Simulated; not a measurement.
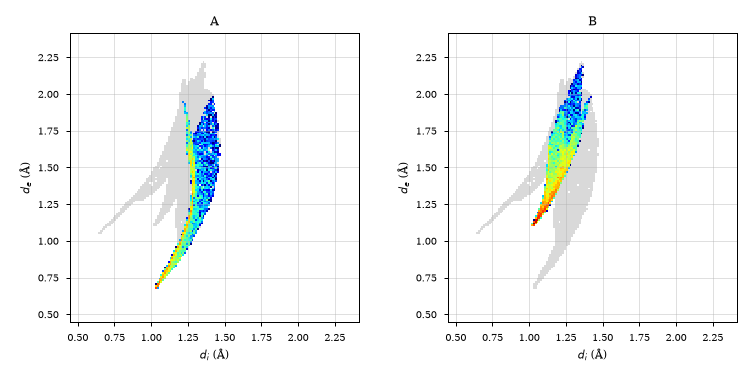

Fingerprint plots of the Hirshfeld surface computed for one HO unit (covalently bonded non-metal atoms) in ScHO2 (Cmc2_1), each panel colouring one kind of contact over the whole plot in grey. The kinds are O···H, O···Sc, in shuffled order.

The surface is where the fragment's share of the procrystal density (the sum of the densities of spherically averaged neutral Hartree-Fock atoms) equals one half. d_i and d_e are the distances from the surface to the nearest nucleus inside and outside. X–H bonds are as in the structure, not normalised.

Source of the atomic positions: the input geometry of an electronic-structure calculation (not necessarily at equilibrium).

```xyz
16
Lattice="3.2571 0.0000 0.0000 0.0000 12.9071 0.0000 0.0000 0.0000 4.0363" Properties=species:S:1:pos:R:3 pbc="T T T"
Sc    1.6286    2.2670    1.0102
Sc    0.0000    4.1865    3.0284
H     0.0000    0.2075    1.7479
H     1.6286    6.2460    3.7660
O     0.0000    3.6798    1.0126
O     1.6286    2.7737    3.0308
O     0.0000    0.8940    1.0301
O     1.6286    5.5595    3.0483
Sc    0.0000    8.7206    1.0102
Sc    1.6286   10.6401    3.0284
H     1.6286    6.6611    1.7479
H     0.0000   12.6996    3.7660
O     1.6286   10.1334    1.0126
O     0.0000    9.2273    3.0308
O     1.6286    7.3476    1.0301
O     0.0000   12.0131    3.0483
```

**Which panel shows which contact, and what share of the surface does each take?**

A: O···H, 21 % of the area, smallest d_i + d_e about 1.7 Å. B: O···Sc, 33 % of the area, smallest d_i + d_e about 2.1 Å.

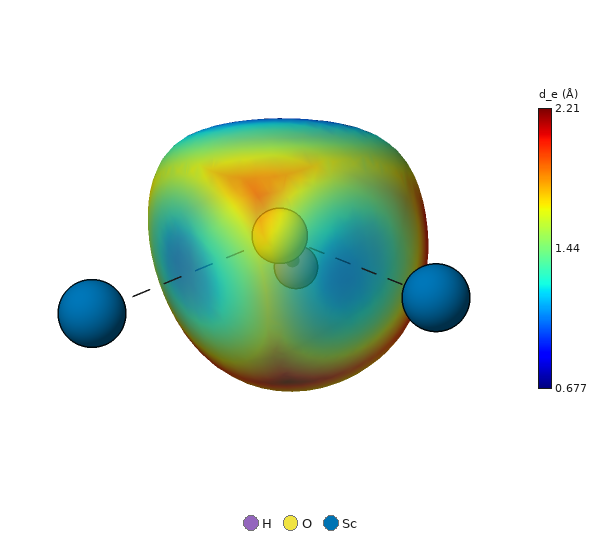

Hirshfeld surface computed for one HO unit (covalently bonded non-metal atoms) in ScHO2 in space group Cmc2_1, coloured by d_e. Dashed lines lead to the closest neighbours outside.

The PBEsol single point behind this (16 atoms in its input) took 3.2 s of wall time on 4 threads of Arm Neoverse N1, with a peak memory of 0.53 GiB. Launch command: `dft run input.yaml --threads 4 --pin off --max-ram 5120MiB --backend cpu --events-out ev --progress --plain --runs-dir out`. The host was shared, and the program was a development build.
